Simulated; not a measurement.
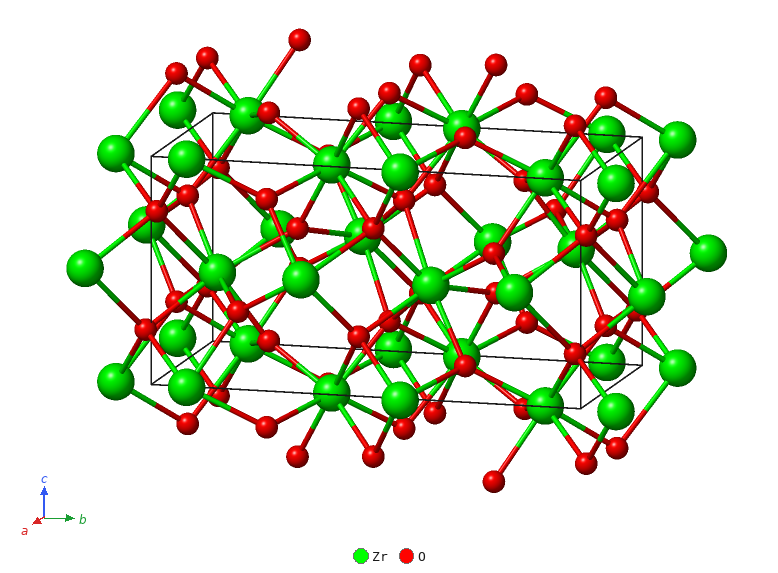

A ball-and-stick rendering, viewed slightly off an axis. The parallelepiped is the conventional unit cell. Atoms just outside the outline that bond to atoms inside are added.

Cell constants: a = 5.308 Å, b = 10.466 Å, c = 5.460 Å, α = 90.00°, β = 90.00°, γ = 90.00°.

The composition is ZrO₂.

Q: What is Zr bonded to?

A: Seven O at about 2.1 to 2.5 Å. Some metal-metal contacts may not be counted.

Q: In how many dimensions do the bonds extend?

A: The bonds build a three-dimensional framework.

Origin of the cell: a structure listed in the Materials Project. It was relaxed at fixed volume with the program, DFT PBE, scalar-relativistic, plane waves, PAW.

At this level of theory the cell isn't at rest (stretched, at -15 GPa), so its distances can differ from those at equilibrium, the more so the softer the solid.

The PBE fixed-volume relaxation behind this (24 atoms in its input) took 4.2 min on 4 threads of Intel Xeon at 2.7 GHz, with a peak memory of 1.8 GiB. The host was shared, and the program was a development build.
